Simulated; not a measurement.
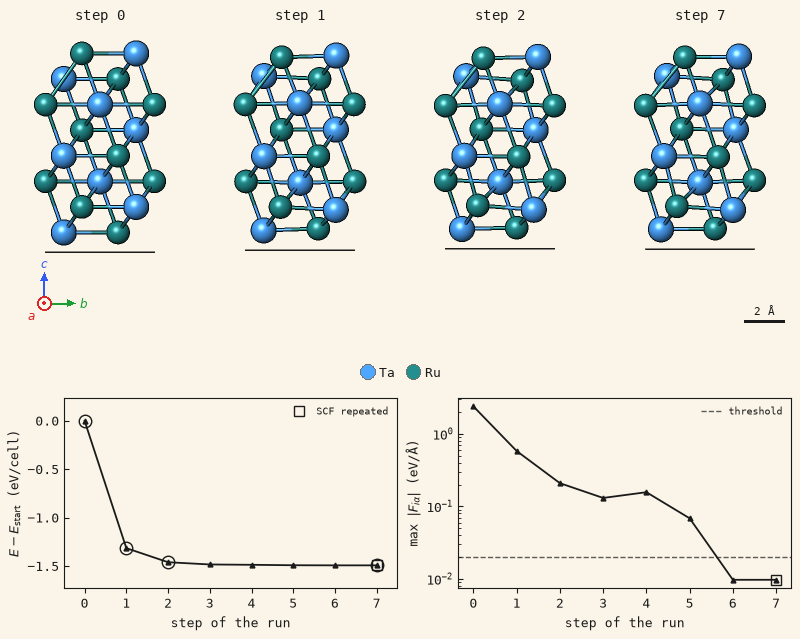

Frames of a relaxation of a slab of composition TaRu (cut from the Pm-3m phase), marked on the history of the run. Style: ball-and-stick. Shown: the 2 × 1 repeat of the cell, outlined in the plane, without the vacuum, along the a axis.

The slab is the (2 1 1) face of TaRu.

All numbers below come from an electronic-structure code, DFT PBE, scalar-relativistic, plane waves, PAW. Settings: plane-wave cutoff 420 eV; k-point mesh 8 × 7 × 1; occupations gaussian; smearing width 0.1 eV; no spin polarisation; dipole correction; atoms relaxed in a fixed cell; force threshold 0.02 eV/Å; at most 60 steps.

Describe the path.

Answer. The largest moves relative to the layer's centre, 0.25 Å, are those of Ru atoms. Largest moves by element: Ru 0.25 Å, Ta 0.22 Å. The cell stays as it was. Some distances before and after: Ru–Ta 2.748 → 2.457 Å, Ta–Ta 3.174 → 3.383 Å, Ru–Ta 2.748 → 2.906 Å, Ru–Ta 2.748 → 2.597 Å. Among the angles between lasting bonds that change: Ta–Ru–Ta 109.5° → 119.4°, Ru–Ta–Ru 109.5° → 115.4°, Ta–Ru–Ta 70.5° → 76.2°. After 6 accepted moves (7 points after the start) the energy has fallen by 1.491 eV per cell of the calculation. The largest force component goes from 2.4 to 0.0097 eV/Å. 1 step only repeated the SCF at the same geometry. The run took 5.2 min on 8 threads of Arm Neoverse V1 (shared host), peak memory 3.6 GiB. From step 0 to 1: Ru atoms move most (0.19 Å), energy −1.314 eV per cell of the calculation. From step 1 to 2: Ru atoms move most (0.16 Å), energy −0.145 eV per cell of the calculation. From step 2 to 7: Ru atoms move most (0.09 Å), energy −32.3 meV per cell of the calculation.

```tsv
step	E − E(0), meV/atom	largest force component, eV/Å	note
0	0.00	2.3931	
1	-82.11	0.5807	
2	-91.19	0.2092	
3	-92.64	0.1308	
4	-92.85	0.1571	
5	-93.14	0.0686	
6	-93.21	0.0097	
7	-93.21	0.0097	same geometry, SCF repeated
```
